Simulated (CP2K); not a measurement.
**Hf: 6 runs along one coordinate**

System: Hf (P6₃/mmc, 2 atoms in the cell).
Method: Kohn-Sham DFT of a periodic cell, PBEsol, GTH-PBE with UZH-TZVP basis, no spin polarisation (CP2K 2026.2).

The 6 runs differ only in the geometry, by an even scaling of the cell at fixed fractional positions. The structure derives from an entry of the Crystallography Open Database.

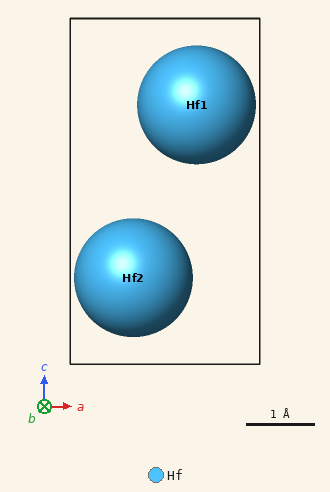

Figure 1. The structure of run 4 (spheres-only view of the cell of the calculation, along the b axis; atoms are numbered from 1 in the order of the input).

### Input of run 4
```
&GLOBAL
  PROJECT hf_eos
  RUN_TYPE ENERGY_FORCE
  PRINT_LEVEL LOW
&END GLOBAL
&FORCE_EVAL
  METHOD QS
  STRESS_TENSOR ANALYTICAL
  &DFT
    BASIS_SET_FILE_NAME BASIS_MOLOPT_UZH
    POTENTIAL_FILE_NAME POTENTIAL_UZH
    WFN_RESTART_FILE_NAME previous-RESTART.kp
    &MGRID
      CUTOFF 450
      REL_CUTOFF 60
      NGRIDS 4
    &END MGRID
    &QS
      METHOD GPW
      EPS_DEFAULT 1.0E-10
    &END QS
    &KPOINTS
      SCHEME MONKHORST-PACK 10 10 5
      GAMMA_CENTERED T
      SYMMETRY T
      SYMMETRY_BACKEND SPGLIB
    &END KPOINTS
    &SCF
      SCF_GUESS RESTART
      EPS_SCF 1.0E-6
      MAX_SCF 100
      ADDED_MOS 16
      CHOLESKY OFF
      EPS_EIGVAL 1.0E-7
      &DIAGONALIZATION ON
        ALGORITHM STANDARD
      &END DIAGONALIZATION
      &MIXING ON
        METHOD BROYDEN_MIXING
        ALPHA 0.4
        BETA 1.5
        NBUFFER 8
      &END MIXING
      &SMEAR ON
        METHOD FERMI_DIRAC
        ELECTRONIC_TEMPERATURE [K] 580.226
      &END SMEAR
    &END SCF
    &XC
      &XC_FUNCTIONAL
        &GGA_X_PBE_SOL
        &END GGA_X_PBE_SOL
        &GGA_C_PBE_SOL
        &END GGA_C_PBE_SOL
      &END XC_FUNCTIONAL
    &END XC
    &PRINT
      &KPOINTS ON
      &END KPOINTS
      &MULLIKEN ON
      &END MULLIKEN
      &MO ON
        ENERGIES T
        OCCUPATION_NUMBERS T
        &EACH
          QS_SCF 0
        &END EACH
        ADD_LAST NUMERIC
      &END MO
    &END PRINT
  &END DFT
  &SUBSYS
    &CELL
      A 3.2178708157 0.0000000000 0.0000000000
      B -1.6089354078 2.7867578725 0.0000000000
      C 0.0000000000 0.0000000000 5.0912963404
      PERIODIC XYZ
    &END CELL
    &COORD
      SCALED
      Hf  0.6666666667 0.3333333333 0.7500000000
      Hf  0.3333333333 0.6666666667 0.2500000000
    &END COORD
    &KIND Hf
      BASIS_SET TZVP-MOLOPT-PBE-GTH-q12
      POTENTIAL GTH-PBE-q12
    &END KIND
    &PRINT
      &ATOMIC_COORDINATES ON
      &END ATOMIC_COORDINATES
      &CELL ON
      &END CELL
    &END PRINT
  &END SUBSYS
  &PRINT
    &FORCES ON
    &END FORCES
    &STRESS_TENSOR ON
    &END STRESS_TENSOR
  &END PRINT
&END FORCE_EVAL
```

Command:
```bash
OMP_NUM_THREADS=1 cp2k.psmp -i hf_eos.inp -o hf_eos.out
```

Run 2 differs from it as follows:
```diff
-      A 3.2178708157 0.0000000000 0.0000000000
-      B -1.6089354078 2.7867578725 0.0000000000
-      C 0.0000000000 0.0000000000 5.0912963404
+      A 3.1534960552 0.0000000000 0.0000000000
+      B -1.5767480276 2.7310076946 0.0000000000
+      C 0.0000000000 0.0000000000 4.9894429718
```

### Results, with one run withheld

| run | volume per atom (Å³) | free energy per atom, from the lowest run given (meV) | pressure (GPa) |
| --- | --- | --- | --- |
| 1 | 21.037 | 9.04 | 4.17 |
| 2 | 21.485 | ? | ? |
| 3 | 21.933 | 0.00 | −0.75 |
| 4 | 22.828 | 15.99 | −4.85 |
| 5 | 23.276 | 32.07 | −6.63 |
| 6 | 23.723 | 52.88 | −8.25 |

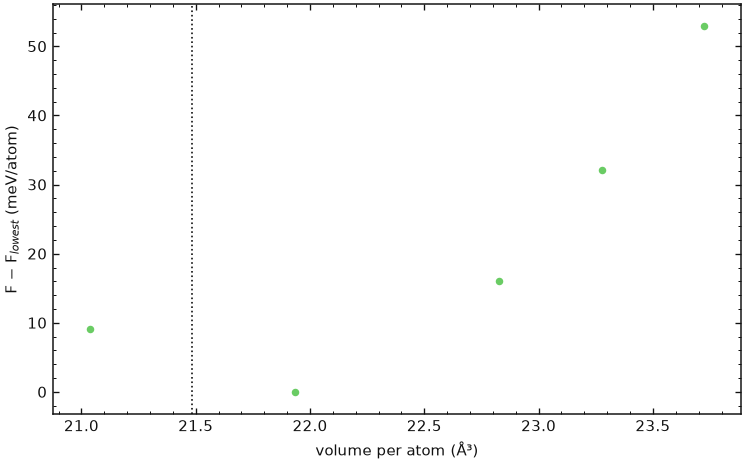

Figure 2. Free energy per atom of the runs given; the dotted line marks run 2.

What should run 2 give?

A cubic polynomial in V^(−2/3) (the Birch–Murnaghan form), fitted to the 5 runs given, misses them by under 0.01 meV per atom. With x = V^(−2/3) − 0.12538 Å⁻², it reads F = 8.0384 − 5954.9 x + 1.0633e+06 x² − 2.5378e+06 x³ (meV per atom). At run 2 it gives 1.10 meV per atom, and the run itself gives 1.40. The slope of the fit gives a pressure −dF/dV of 1.58 GPa there, and the run prints 1.60 GPa. The fit has its minimum at 21.783 Å³ per atom, where V d²F/dV² gives 112 GPa. Cell shape and fractional positions are held, so this is the stiffness under even scaling; the relaxed bulk modulus wasn't computed.

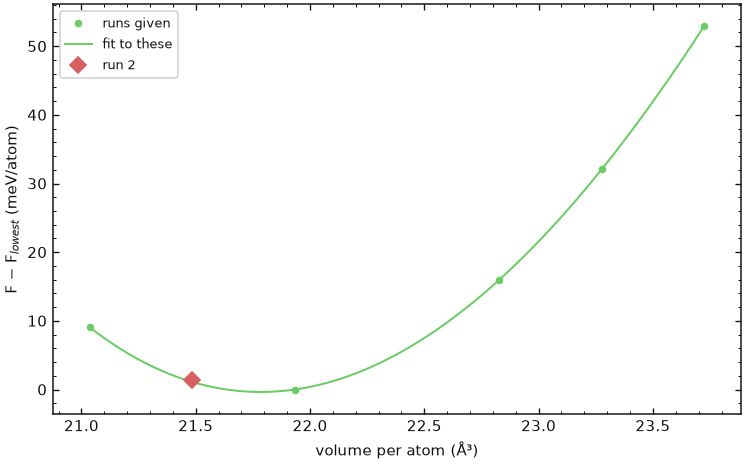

Figure 3. The fit and the withheld run.

### Some lines of the output (run 2)
```
[...]
 CELL| Volume [angstrom^3]:                                            42.970190
 CELL_REF| Volume [angstrom^3]:                                        42.970190
                        Smear method:                                FERMI_DIRAC
  Step     Update method      Time    Convergence         Total energy    Change
  Fermi energy:                                                 0.39679889834290
  Total energy:                                               -98.43232938965306
  Total energy (extrapolated to T->0):                        -98.43215434595383
 MO| E(Fermi):            0.396799 a.u.         10.797447 eV
```

Notes: Spin–orbit coupling is left out, which matters for Hf.

Run times: 6 timed runs behind this (PBEsol single point; inputs of 2 atoms) needed 48 to 60 s of wall time each (median 54 s), on one thread of Arm Neoverse V1. The hosts were shared, so the times are rough.
